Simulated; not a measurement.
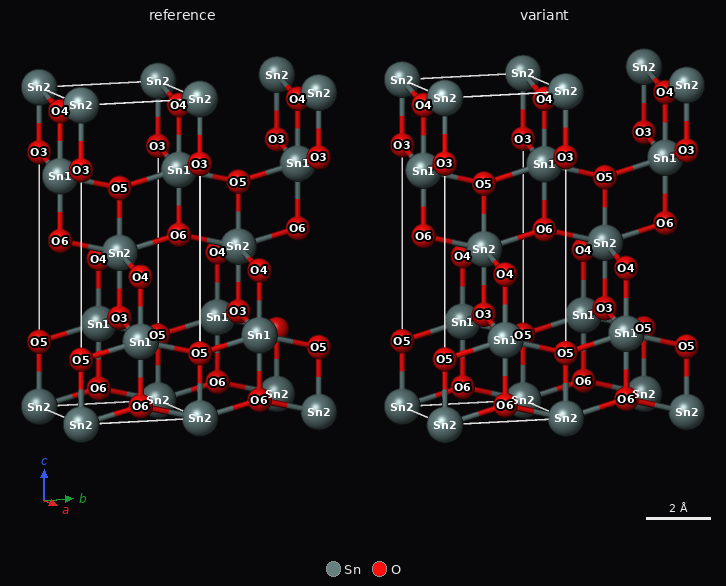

Left: crystalline SnO2 (set up in I4_1/amd). Right: the same structure after one change, at the same scale. The picture is a ball-and-stick view of the conventional cell (2 times the calculation's cell), repeated 1 × 2 × 1 with one cell outlined, seen slightly off an axis. Lengths and directions refer to the drawn axes.

These are results of an electronic-structure code, DFT LDA, scalar-relativistic, plane waves, PAW, not measurements. Settings: plane-wave cutoff 420 eV; k-point mesh 10 × 10 × 10; occupations gaussian; smearing width 0.02 eV; no spin polarisation.

**Which change leads from the left to the right?**

The volume is changed by +6.0 %. The cell's shape and the atoms are relaxed at that volume.

**And its effect?**

Cell: a = b 3.972 → 4.041 Å (+1.7 %), c 10.180 → 10.425 Å (+2.4 %). Volume +6.0 %. The largest moves relative to the cell, 0.029 Å, are those of O3, O4, O5 and O6. O5 goes along −c. Sn stays in place. Some distances before and after: O–Sn 2.043 → 2.086 Å, O–Sn 2.067 → 2.087 Å. The space group stays I4_1/amd (No. 141). It costs 22.2 meV per atom. Pressure: 0.0 GPa before, −8.4 GPa after. The gap on the k-mesh goes from 1.73 to 1.22 eV.

Wall-clock times with 6 atoms in the input: LDA fixed-volume relaxation, 2.5 min on one thread of Intel Xeon at 2.5 GHz (Skylake/Cascade Lake); LDA cell relaxation, 4.2 min on one thread of AMD EPYC (Zen 3). This isn't a like-for-like benchmark. The hosts were shared, and the program was a development build.
